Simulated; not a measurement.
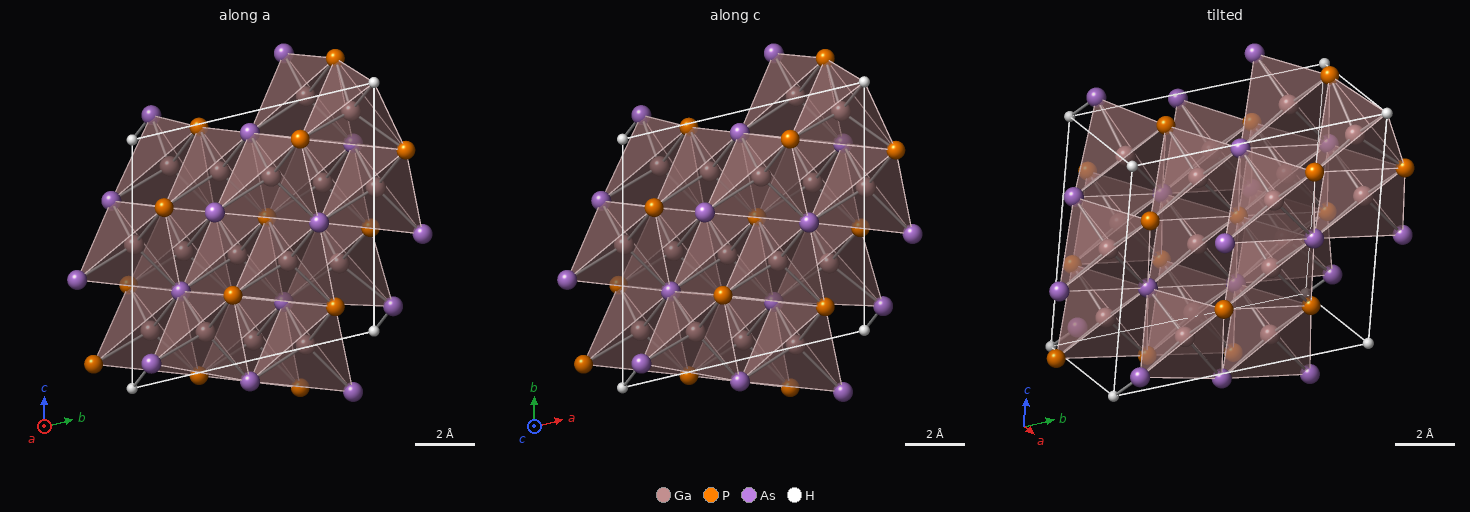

We look at a polyhedral model of the crystal along the a axis, along the c axis and slightly off an axis. Lines trace the edges of the simulation cell. Some atoms of the next cells are drawn as well.

Describe the crystal.

The structure is one of Ga14As7P7H. The structure is triclinic, space group P1. It has 29 atoms to the cell (14 Ga, 7 As, 7 P, 1 H). About every P there are four Ga in a distorted tetrahedral arrangement at about 2.4 Å. The coordination shell of H holds one Ga and one As in a nearly linear arrangement (about 1.8 Å to Ga, 1.5 Å to As). The bonds build a three-dimensional framework.

Its origin is a structure listed in the Materials Project, repeated into a supercell with a point defect put in. The atoms were relaxed in a fixed cell with DFT PBE, scalar-relativistic, plane waves, PAW.

Timing: the PBE relaxation behind this (29 atoms in its input) took 2 min of wall time on 4 threads of Intel Xeon 6975P-C (Granite Rapids), with a peak memory of 2.5 GiB. The host was shared with other jobs. The program was a development build.
